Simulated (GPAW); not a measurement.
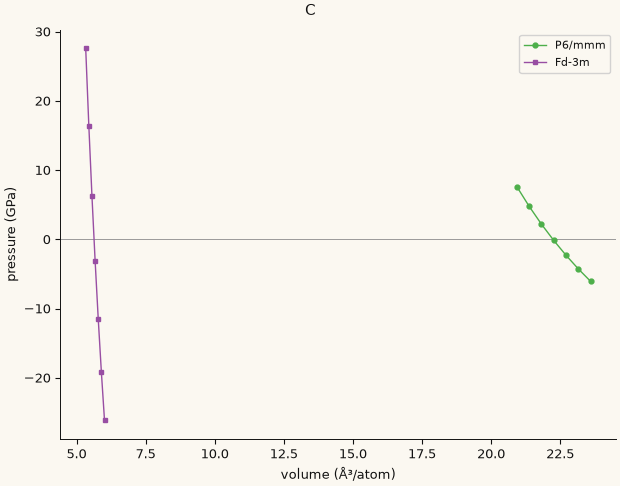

Calculation (GPAW 26.7.0): PAW DFT in plane waves, on a grid or in atomic orbitals, no spin polarisation; energies at scaled volumes of the given cell, shape and fractions fixed, counted from the fit's minimum, third-order Birch-Murnaghan fit. Level: r2SCAN.

```
       setting                                 value
   occupations                           Fermi–Dirac
smearing width                               0.05 eV
    potentials  GPAW PAW data sets (gpaw data 1.2.1)
   wave cutoff                                800 eV
```

**Figure.** Pressure against volume, with one curve for each structure, for C.

Settings that differ: P6/mmm: k mesh 12×12×3; Fd-3m: k mesh 13×13×13.

The fitted equilibrium volumes, smallest first, are Fd-3m 5.644, P6/mmm 22.283 Å³/atom. The fitted bulk moduli, smallest first, are P6/mmm 112.9, Fd-3m 450.8 GPa. For P6/mmm, the pressure falls from 7.61 GPa at volume 20.93 Å³/atom to −6.08 GPa at 23.60 Å³/atom, and changes sign near 22.24 Å³/atom. For Fd-3m, the pressure falls from 27.59 GPa at volume 5.3315 Å³/atom to −26.16 GPa at 6.0122 Å³/atom, and changes sign near 5.63 Å³/atom.

Limits of the calculation: the atomic fractions, and in a volume scan the shape, are frozen while scaling, which makes layered, chain and framework solids too stiff.

Of two timed runs behind this (r2SCAN equation of state; inputs of 2 atoms), the shorter needed 49 s of wall time and the longer 5.3 min, on 1 to 4 threads or MPI ranks of Intel Xeon 6975P-C (Granite Rapids) or Intel Xeon Platinum 8259CL (Skylake/Cascade Lake). The hosts were shared with other jobs, which can slow a run.
